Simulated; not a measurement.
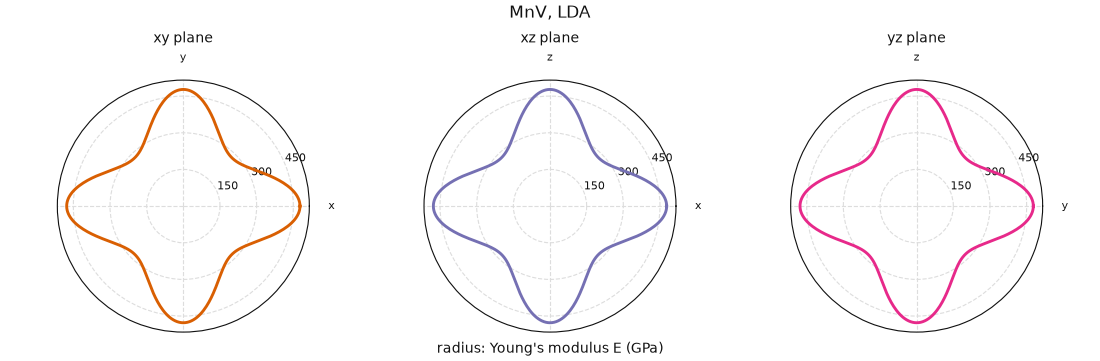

Plotted: Young's modulus as a function of direction in the xy, xz and yz planes for MnV, space group Pm-3m (No. 221).

Starting cell:
```
CELL_PARAMETERS angstrom
2.81112 0.00000 0.00000
0.00000 2.81112 0.00000
0.00000 0.00000 2.81112
ATOMIC_POSITIONS crystal
Mn 0.00000 0.00000 0.00000
V 0.50000 0.50000 0.50000
```

How it was computed, with an electronic-structure code: elastic stress-strain coefficients at zero temperature from small strains of the given cell, Voigt order xx yy zz yz xz xy, Cartesian axes of the cell vectors; plane waves with PAW datasets, Γ-centred k mesh. Level: LDA, no spin polarisation.

wave cutoff 420 eV; k mesh 14×14×14; occupations Fermi–Dirac; smearing width 0.15 eV; ions relaxed; strain amplitude 0.005.

This calculation gives: bulk modulus 280.2 GPa, shear modulus 124.5 GPa, least Young's modulus over all directions 246.3 GPa and largest 477.3 GPa.

Now the cell is compressed by 2.0 % in volume, to 10.88 Å³/atom. The second calculation uses k mesh 16×16×16. How do these quantities change?

The bulk modulus rises from 280.2 to 304.7 GPa (+8.7 %), the shear modulus rises from 124.5 to 131.8 GPa (+5.9 %), the least Young's modulus over all directions rises from 246.3 to 262.6 GPa (+6.6 %) and the largest rises from 477.3 to 505.3 GPa (+5.9 %). The shift of the bulk modulus amounts to a pressure derivative K′ = −d ln K/d ln V of 4.06.

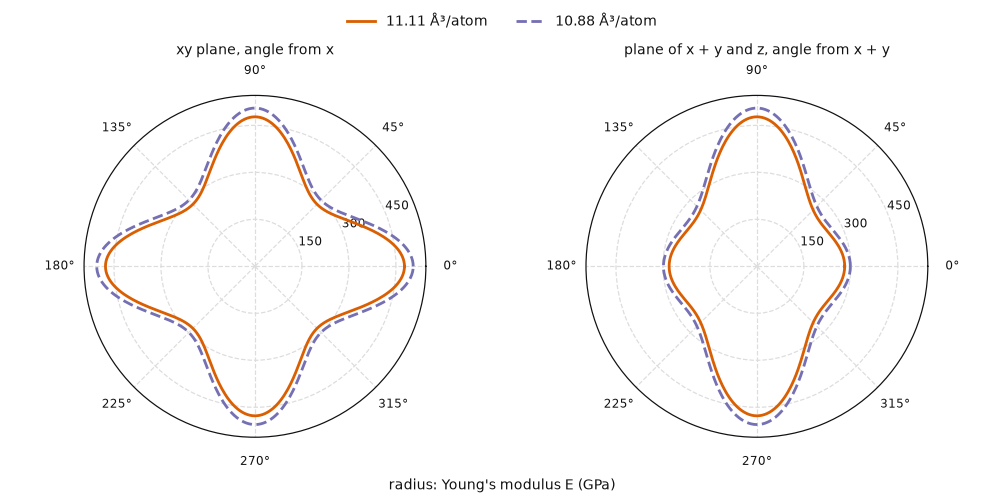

The two results together.

For both, limits of the calculation: metal sensitive to the k mesh; no spin polarisation, a magnetic state may lie lower.

Time and hardware: of two timed runs behind this (LDA elastic-constant; inputs of 2 atoms), the shorter needed 74 s of wall time and the longer 84 s, on one thread of Arm Neoverse V1 or Arm Neoverse V2. Launch command: `dft run input.yaml --threads 1 --pin off --max-ram 3072MiB --backend cpu --events-out ev --progress --plain --runs-dir out`. The hosts were shared, so the times are rough. The program was a development build.
